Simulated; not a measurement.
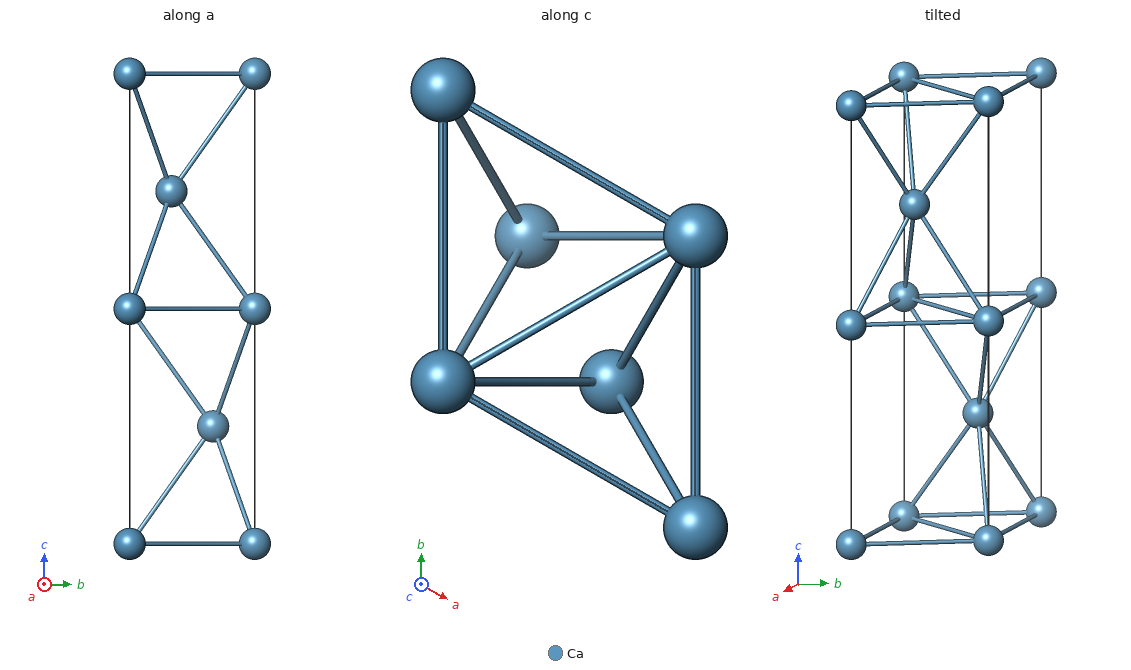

A ball-and-stick rendering, viewed along the a axis, along the c axis and slightly off an axis. The conventional unit cell is drawn as a box.

The element is calcium. Its lattice is primitive hexagonal, its space group P6_3/mmc (No. 194). The structure is of the kind named double hexagonal close-packed (α-La type). The cell holds four atoms. Every Ca atom has twelve Ca as neighbours. The bonds build a three-dimensional framework.

Its origin is a structure listed in the Materials Project. Earlier steps of the study may have refined or changed the cell and positions. It was set up as input for a calculation with the program.

The PBE single point behind this (4 atoms in its input) lasted 0.1 s of wall time on one thread (processor not recorded). The program was a development build.
